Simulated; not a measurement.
System: Au2Al, space group I4/mmm, 3 atoms in the primitive cell.

```
Au Al
1.0
    -1.67151    1.67151    4.39908
     1.67151   -1.67151    4.39908
     1.67151    1.67151   -4.39908
Au Al
2 1
Cartesian
  0.0000 0.0000 3.0242
  0.0000 0.0000 5.7740
  0.0000 0.0000 0.0000
```

Computed with an electronic-structure code: PBEsol, built-in PAW, no spin polarisation, no spin-orbit coupling, 11×11×11 k mesh, 420 eV cutoff, Fermi-Dirac smearing of 0.05 eV.

What does the calculation give for the electronic structure? The path is Γ–X–Y–Σ–Γ–Z–Σ1–N–P–Y1–Z|X–P.

A metal: 2 bands cross the Fermi level along this path. Bands cross the Fermi level on Γ–X, X–Y, Σ–Γ, Z–Σ1, N–P, Y1–Z and X–P, and not on Y–Σ, Γ–Z, Σ1–N and P–Y1. At P the nearest levels lie 1.17 eV below and 1.07 eV above the Fermi level.

Spin-orbit coupling is left out, which matters for Au. The PAW data sets were made with another functional. The cell comes from a database of computed structures, and whether it is the stable form of this composition wasn't checked. In reduced coordinates of the cell that was run, X is (0, 0, 0.5), Y is (−0.072, 0.072, 0.5), Σ is (−0.286, 0.286, 0.286), Z is (0.5, 0.5, −0.5), Σ1 is (0.286, 0.714, −0.286), N is (0, 0.5, 0), P is (0.25, 0.25, 0.25) and Y1 is (0.5, 0.5, −0.072).

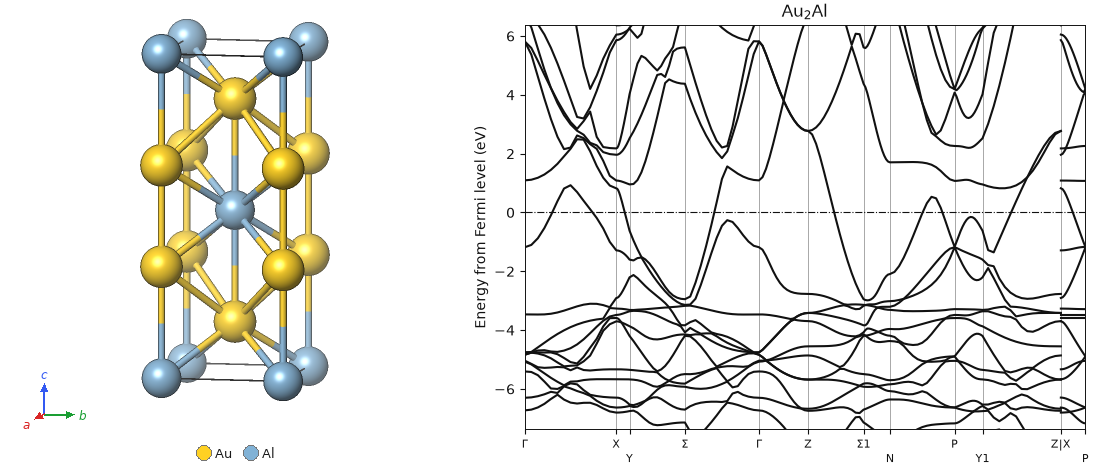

Band structure, beside the structure. Energies are counted from the Fermi level.

The PBEsol band structure behind this (3 atoms in its input) took 30 s on 2 threads of Intel Xeon at 2.5 GHz (Skylake/Cascade Lake), with a peak memory of 0.47 GiB. The command was `dft run input.yaml --threads 2 --pin off --max-ram 5632MiB --backend cpu --events-out ev --progress --plain --runs-dir out`. The host was shared with other jobs. The program was a development build.
